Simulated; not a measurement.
Here is a crystal structure:

```
Mg Tl
1.0
     3.63500   -0.01818   -0.01818
    -0.01818    3.63500   -0.01818
    -0.01818   -0.01818    3.63500
Mg Tl
1 1
Direct
  0.00000 0.00000 0.00000
  0.50000 0.50000 0.50000
```

> Summarise the structure in words.

The solid is MgTl. Strictly the space group is R-3m (No. 166, within 0.01 Å). It is a distorted form of a primitive cubic structure, space group Pm-3m (No. 221) within 0.25 Å: caesium chloride (CsCl, B2) type. Content of the cell: 1 Mg, 1 Tl (Z = 1). The neighbours of Mg are eight Tl in a cubic arrangement at 3.12 to 3.16 Å. Each Tl has eight Mg in a cubic arrangement at 3.12 to 3.16 Å. The bonds build a three-dimensional framework.

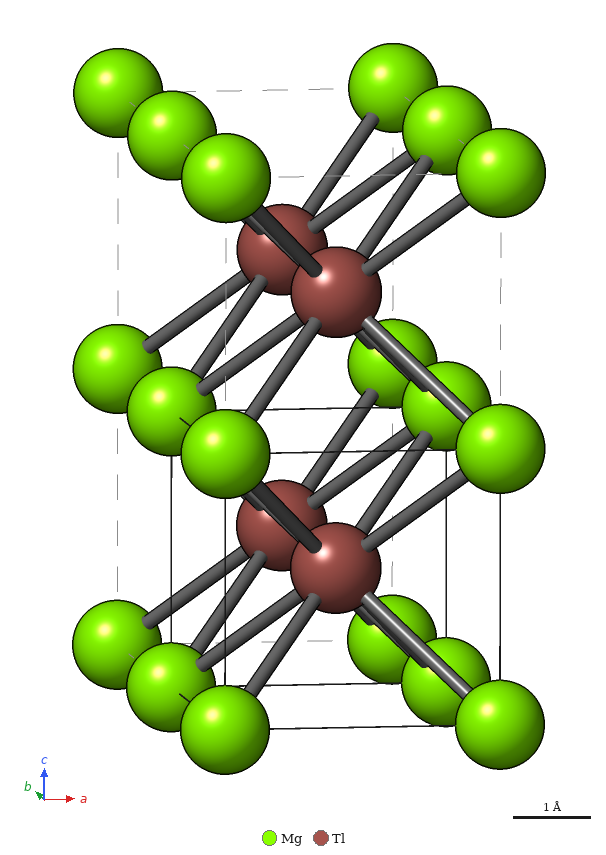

The figure gives a ball-and-stick picture of the atoms, viewed slightly off an axis. A 1×2×2 array of cells is drawn; the unit cell has the solid edges.

The model was built from a structure as deposited in the Crystallography Open Database. The cell was then strained or its atoms displaced on purpose. An electronic-structure calculation with the program was run on it.

Run time: the run behind this (2 atoms in its input) took 22 s of wall time on one thread of Arm Neoverse V1, with a peak memory of 0.39 GiB. The command was `dft run input.yaml --threads 1 --pin off --max-ram 3072MiB --backend cpu --events-out ev --progress --plain --runs-dir out`. The host was shared, and the program was a development build.
